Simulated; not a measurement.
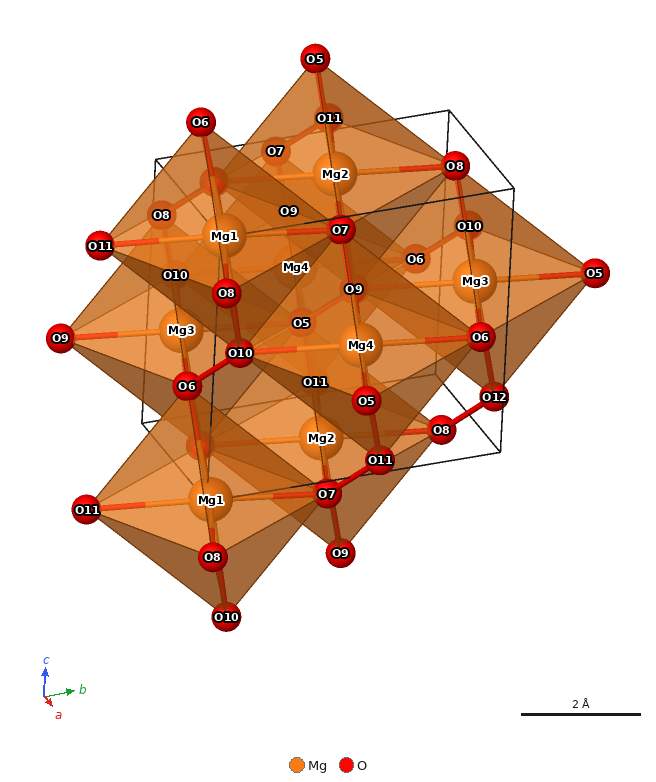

Figure 1. The input geometry of run A (polyhedral view of the cell of the calculation, seen slightly off an axis; polyhedra are completed across the faces of the cell; atoms are numbered from 1 in the order of the input). An atom can appear more than once, as a periodic image.

## Two runs on MgO$_{2}$

System: MgO$_{2}$ (C2, 12 atoms in the cell).
Method of run A: DFT r2SCAN, scalar-relativistic, plane waves, PAW, no spin polarisation.

The structure derives from a Materials Project entry. Text and figures count atoms from 1; the logs count them from 0 in places.

**The input, run A**
```yaml
crystal:
  lattice:
    - [-3.1569601674, -1.8226718024, 3.4619470643]
    - [3.1569601674, -1.8226718024, 3.4619470643]
    - [0.0, 3.6453436049, 3.4619470643]
  atoms:
    - { symbol: Mg, position: [-0.0158380205, 0.0158380205, 0.0] }
    - { symbol: Mg, position: [0.5, 0.5, 0.0] }
    - { symbol: Mg, position: [0.5, 0.0, 0.5] }
    - { symbol: Mg, position: [0.0, 0.5, 0.5] }
    - { symbol: O, position: [0.4291204725, 0.4291204725, 0.4291204725] }
    - { symbol: O, position: [0.9291204725, 0.9291204725, 0.4291204725] }
    - { symbol: O, position: [0.9291204725, 0.4291204725, 0.9291204725] }
    - { symbol: O, position: [0.4291204725, 0.9291204725, 0.9291204725] }
    - { symbol: O, position: [0.5708795275, 0.5708795275, 0.5708795275] }
    - { symbol: O, position: [0.0708795275, 0.0708795275, 0.5708795275] }
    - { symbol: O, position: [0.0708795275, 0.5708795275, 0.0708795275] }
    - { symbol: O, position: [0.5708795275, 0.0708795275, 0.0708795275] }
basis:
  ecutwfc: 500
kpoints:
  mp_grid: { grid: [6, 6, 6] }
hamiltonian:
  xc: r2scan
scf:
  occupations: { method: gaussian, width: 0.05 }
output:
  forces: true
  stress: true
  eigenvalues: true
```

Launched with:
```bash
dft run input.yaml --threads 1 --pin off --max-ram 2560MiB --backend cpu --events-out ev --progress --plain --runs-dir out
```

Hardware: 1 thread of AMD EPYC (Zen 5), 32 GiB of memory available, shared host.

**Output, shortened to warnings, some set-up lines, iterations and results (run A)**
```
Basis set: ecut = 500 eV, 3061 PW (Γ), exchange–correlation on 160×160×160 points (64 copies of the dense FFT grid, shifted against one another)
Symmetry: 2 space group operations
k-points: 68 of 216 (time reversal used)
Initial density: superposition of atomic densities (neutral atoms: chi_scale 0, normalization atom), corrected by the library's trained network
[...]
SCF iter   1: F=—  HF=-12254.533910 eV  |F-HF|=—  |Δ(HF+E_count)|=         —  Δρ=1.07e-2  dr2=4.37e-2  dr2_τ=5.67e-1  ethr=1.77e-3  ⟨swp⟩=6.1  Hψ=15083  notcnv=0  defer=34
SCF iter   2: F=—  HF=-12254.845937 eV  |F-HF|=—  |Δ(HF+E_count)|=   3.12e-1  Δρ=5.89e-3  dr2=1.56e-2  dr2_τ=1.04e-3  ethr=4.96e-5  ⟨swp⟩=2.2  Hψ=7764  notcnv=0  defer=479
SCF iter   3: F=—  HF=-12254.846486 eV  |F-HF|=—  |Δ(HF+E_count)|=   5.49e-4  Δρ=1.29e-3  dr2=7.56e-4  dr2_τ=1.86e-4  ethr=1.77e-5  ⟨swp⟩=2.1  Hψ=5458  notcnv=0  defer=207
SCF iter   4: F=—  HF=-12254.846468 eV  |F-HF|=—  |Δ(HF+E_count)|=   1.87e-5  Δρ=2.64e-4  dr2=5.60e-5  dr2_τ=1.07e-5  ethr=8.59e-7  ⟨swp⟩=2.3  Hψ=5455  notcnv=0  defer=207
SCF iter   5: F=—  HF=-12254.846489 eV  |F-HF|=—  |Δ(HF+E_count)|=   2.10e-5  Δρ=8.72e-5  dr2=4.76e-6  dr2_τ=8.54e-7  ethr=6.37e-8  ⟨swp⟩=2.1  Hψ=5622  notcnv=0  defer=207
SCF iter   6: F=—  HF=-12254.846492 eV  |F-HF|=—  |Δ(HF+E_count)|=   3.35e-6  Δρ=1.71e-5  dr2=3.15e-7  dr2_τ=4.04e-8  ethr=5.41e-9  ⟨swp⟩=2.4  Hψ=6147  notcnv=0  defer=207
SCF iter   7: F=—  HF=-12254.846492 eV  |F-HF|=—  |Δ(HF+E_count)|=   6.50e-8  Δρ=1.61e-5  dr2=2.37e-7  dr2_τ=3.30e-8  ethr=1.14e-10  ⟨swp⟩=9.6  Hψ=14192  notcnv=0
SCF iter   8: F=-12254.846492 eV  HF=-12254.846492 eV  |F-HF|=1.11e-10  |Δ(HF+E_count)|=   5.21e-8  Δρ=2.18e-6  dr2=4.56e-9  dr2_τ=4.21e-10  ethr=1.14e-10  ⟨swp⟩=3.0  …
SCF 1 converged in 8 iterations: F = -12254.846492 eV  dr2 = 4.56e-9
SCF converged after 8 iterations
Free energy (F): -12254.846492 eV
Harris-Foulkes:  -12254.846492 eV  (|F-HF|=1.11e-10)
Internal energy: -12254.846492 eV  (E = F + TS)
E sigma→0 (E₀):  -12254.846492 eV
Fermi energy:    8.054089 eV
--- Per-component energies (eV) ---
  E_band       = -1479.367860
  E_kinetic    = 1717.072260
  E_local      = -8469.025282  (includes V_loc(G=0)·N_el)
  E_nonlocal   = 764.191811
  E_hartree    = 2956.518220
  E_xc         = -697.583781
  E_vxc        = -1007.878384  (∫ρ·V_xc dr)
  E_paw        = -2461.644618  (= ΣΔE_a)
  E_vpaw       = -462.975862  (= ΣTr[D̂ρ^β])
  E_aug_tail   = 0.008041  (compensation charges beyond the density's cutoff)
  E_vtau       = 66.204484  (kinetic-family band-sum trace: ∫τ·v_τ [+ j·A + Jᵃ·Aᵃ] dr)
  E_ewald      = -6064.022781
  E_core_change = -0.360360  (= ΣΔE_core)
  E_smearing   = -0.000000  (= −TS)
  E_closure    = -0.000000  (closes the sum)
  Σ components = -12254.846492   (vs F -12254.846492, Δ=0.00e0)
--- Forces (eV/Å), atoms counted from 1 ---
  atom   1  Mg    -1.21055382     0.00000000     0.00000000
  atom   2  Mg     0.22957860     0.00000000     0.00000000
  atom   3  Mg     0.03673386     0.11004331    -0.01962704
  atom   4  Mg     0.03673386    -0.11004331     0.01962704
  atom   5  O     -0.02027338    -0.00175316    -0.00208019
  atom   6  O      0.05685240    -0.00972754    -0.00749572
  atom   7  O      0.25331316    -0.12109698     0.12630438
  atom   8  O      0.16369690     0.05833564    -0.05849438
  atom   9  O     -0.02027338     0.00175316     0.00208019
  atom  10  O      0.05685240     0.00972754     0.00749572
  atom  11  O      0.16369690    -0.05833564     0.05849438
  atom  12  O      0.25331316     0.12109698    -0.12630438
  max |Σ_I F_I| component: 3.29e-4 eV/Å
--- Stress (GPa, compression-positive) ---
        0.328381       0.000000       0.000000
        0.000000       0.132990      -0.195019
        0.000000      -0.195017       0.181271
  P = ⅓ Tr σ = 0.2142 GPa (2.142 kbar)
```

Run B used a changed input.

**The two runs side by side**

```tsv
quantity	run A	run B
outcome	converged	converged
free energy per atom (eV)	−1021.2372	−1021.1948
gap on the mesh (eV)	3.16	3.15
pressure (GPa)	0.21	1.98
largest force (eV/Å)	1.211	4.002
SCF iterations	8	7
irreducible k-points	68	68
plane waves at Γ	3061	3061
wall time (shared host)	27 s	25 s
```

What was changed in the input?

The change (lines with − go, lines with + come):
```diff
-    - { symbol: Mg, position: [-0.0158380205, 0.0158380205, 0.0] }
+    - { symbol: Mg, position: [-0.0475140616, 0.0475140616, 0.0] }
```

With the same functional and potentials, run B lies 42.4 meV per atom higher. The pressure goes from 0.21 to 1.98 GPa. The largest force goes from 1.211 to 4.002 eV/Å. The SCF takes 7 iterations against 8.

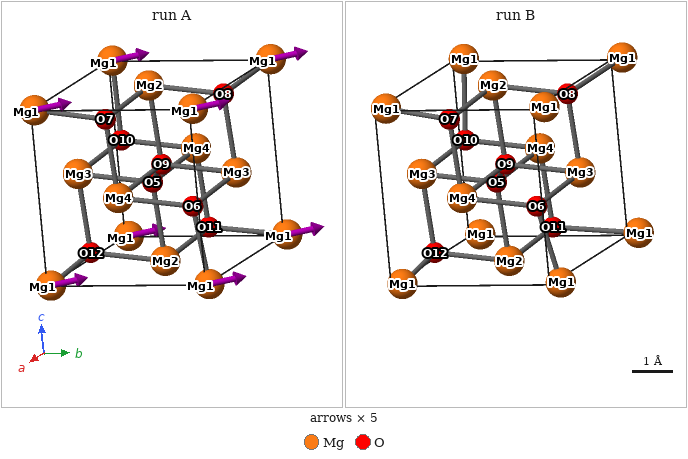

Figure 2. The two input geometries at one scale (ball-and-stick view of the cell of the calculation, seen slightly off an axis). The pink arrows on the first give the shifts of the atoms relative to the cell, magnified 5 times. The largest move is that of Mg1, 0.20 Å. O stays in place. The cell stays as it was. Among the contacts that change: Mg1–O11 2.153 → 2.313 Å, Mg1–O12 2.002 → 1.859 Å, Mg1–O10 2.079 → 2.098 Å.

**Output, shortened to warnings, some set-up lines, iterations and results (run B)**
```
Basis set: ecut = 500 eV, 3061 PW (Γ), exchange–correlation on 160×160×160 points (64 copies of the dense FFT grid, shifted against one another)
Symmetry: 2 space group operations
k-points: 68 of 216 (time reversal used)
Initial density: superposition of atomic densities (neutral atoms: chi_scale 0, normalization atom), corrected by the library's trained network
[...]
SCF iter   1: F=—  HF=-12254.023838 eV  |F-HF|=—  |Δ(HF+E_count)|=         —  Δρ=1.09e-2  dr2=4.52e-2  dr2_τ=5.77e-1  ethr=1.77e-3  ⟨swp⟩=6.2  Hψ=14954  notcnv=0  defer=24
SCF iter   2: F=—  HF=-12254.336832 eV  |F-HF|=—  |Δ(HF+E_count)|=   3.13e-1  Δρ=5.97e-3  dr2=1.62e-2  dr2_τ=1.07e-3  ethr=5.14e-5  ⟨swp⟩=2.2  Hψ=7760  notcnv=0  defer=485
SCF iter   3: F=—  HF=-12254.337333 eV  |F-HF|=—  |Δ(HF+E_count)|=   5.02e-4  Δρ=1.29e-3  dr2=7.85e-4  dr2_τ=1.87e-4  ethr=1.85e-5  ⟨swp⟩=2.9  Hψ=6446  notcnv=0  defer=213
SCF iter   4: F=—  HF=-12254.337336 eV  |F-HF|=—  |Δ(HF+E_count)|=   2.40e-6  Δρ=2.48e-4  dr2=5.49e-5  dr2_τ=1.10e-5  ethr=8.92e-7  ⟨swp⟩=2.0  Hψ=5172  notcnv=0  defer=213
SCF iter   5: F=—  HF=-12254.337363 eV  |F-HF|=—  |Δ(HF+E_count)|=   2.73e-5  Δρ=8.02e-5  dr2=5.22e-6  dr2_τ=8.14e-7  ethr=6.24e-8  ⟨swp⟩=2.1  Hψ=5126  notcnv=0  defer=213
SCF iter   6: F=—  HF=-12254.337366 eV  |F-HF|=—  |Δ(HF+E_count)|=   3.46e-6  Δρ=5.14e-5  dr2=2.42e-6  dr2_τ=3.44e-7  ethr=5.93e-9  ⟨swp⟩=2.0  Hψ=5215  notcnv=0  defer=213
SCF iter   7: F=-12254.337366 eV  HF=-12254.337366 eV  |F-HF|=3.55e-8  |Δ(HF+E_count)|=   4.42e-7  Δρ=1.01e-5  dr2=9.74e-8  dr2_τ=1.31e-8  ethr=1.14e-10  ⟨swp⟩=8.3  Hψ=16562  …
SCF 1 converged in 7 iterations: F = -12254.337366 eV  dr2 = 9.74e-8
SCF converged after 7 iterations
Free energy (F): -12254.337366 eV
Harris-Foulkes:  -12254.337366 eV  (|F-HF|=3.55e-8)
Internal energy: -12254.337366 eV  (E = F + TS)
E sigma→0 (E₀):  -12254.337366 eV
Fermi energy:    8.047956 eV
--- Per-component energies (eV) ---
  E_band       = -1480.346678
  E_kinetic    = 1718.106239
  E_local      = -8507.182623  (includes V_loc(G=0)·N_el)
  E_nonlocal   = 764.430702
  E_hartree    = 2974.287992
  E_xc         = -697.834543
  E_vxc        = -1008.262142  (∫ρ·V_xc dr)
  E_paw        = -2461.382071  (= ΣΔE_a)
  E_vpaw       = -462.253480  (= ΣTr[D̂ρ^β])
  E_aug_tail   = 0.008048  (compensation charges beyond the density's cutoff)
  E_vtau       = 66.235486  (kinetic-family band-sum trace: ∫τ·v_τ [+ j·A + Jᵃ·Aᵃ] dr)
  E_ewald      = -6044.410751
  E_core_change = -0.360360  (= ΣΔE_core)
  E_smearing   = -0.000000  (= −TS)
  E_closure    = -0.000000  (closes the sum)
  Σ components = -12254.337366   (vs F -12254.337366, Δ=0.00e0)
--- Forces (eV/Å), atoms counted from 1 ---
  atom   1  Mg    -4.00171450     0.00000000     0.00000000
  atom   2  Mg     0.73525827     0.00000000     0.00000000
  atom   3  Mg     0.10537359     0.32783717    -0.05839995
  atom   4  Mg     0.10537359    -0.32783717     0.05839995
  atom   5  O     -0.06276049    -0.01605943    -0.00609130
  atom   6  O      0.17785532    -0.08148789    -0.05137893
  atom   7  O      1.10794122    -0.66496127     0.72978583
  atom   8  O      0.30477222     0.06804636    -0.05019266
  atom   9  O     -0.06276049     0.01605943     0.00609130
  atom  10  O      0.17785532     0.08148789     0.05137893
  atom  11  O      0.30477222    -0.06804636     0.05019266
  atom  12  O      1.10794122     0.66496127    -0.72978583
  max |Σ_I F_I| component: 9.25e-5 eV/Å
--- Stress (GPa, compression-positive) ---
        2.866290       0.000000       0.000000
        0.000000       1.339052      -1.848066
        0.000000      -1.848053       1.721733
  P = ⅓ Tr σ = 1.9757 GPa (19.757 kbar)
```
